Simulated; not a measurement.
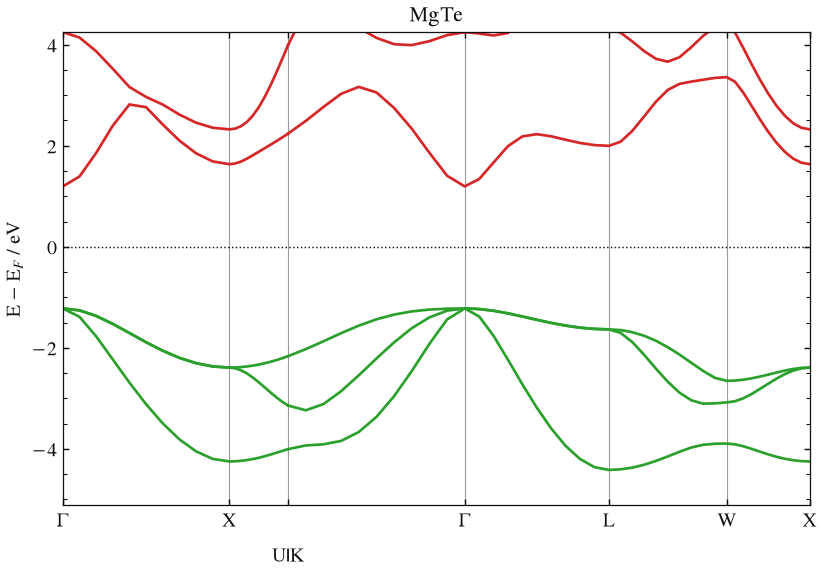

Band structure. Energies are counted from the Fermi level.

Which Bravais lattice do the labels of the path belong to?

A face-centred cubic lattice: the path Γ–X–U|K–Γ–L–W–X runs through the special points of its Brillouin zone.

Calculation on zincblende MgTe, space group F-43m (No. 216), 2 atoms in the primitive cell, relaxed with r2SCAN; cubic a = 6.466 Å.

Method: PBE, built-in PAW set, no spin polarisation, no spin-orbit coupling, 8×8×8 k mesh, 420 eV cutoff, Fermi-Dirac smearing of 0.02 eV.

Metal, semiconductor or insulator, and what is the gap?

The bands leave a gap. The gap along this path is 2.42 eV and direct: both edges lie at Γ.

How much do the top valence band and the lowest conduction band disperse along the path?

The top valence band spans 1.4 eV and the lowest conduction band 2.2 eV.

What are the direct gaps at L, W and Γ?

The direct gaps are 3.63 eV at L, 6.01 eV at W and 2.42 eV at Γ.

Spin-orbit coupling is left out, which matters for Te. LDA, GGA and most meta-GGA functionals understate gaps. The usual form of MgTe is wurtzite or NiAs-type.

The PBE band structure behind this (2 atoms in its input) took 3.2 s of wall time on 2 threads of Arm Neoverse V2, with a peak memory of 0.33 GiB. Launch command: `dft run input.yaml --threads 2 --pin off --max-ram 2211MiB --backend cpu --events-out ev --progress --plain --runs-dir out`. The host was shared with other jobs. The program was a development build.
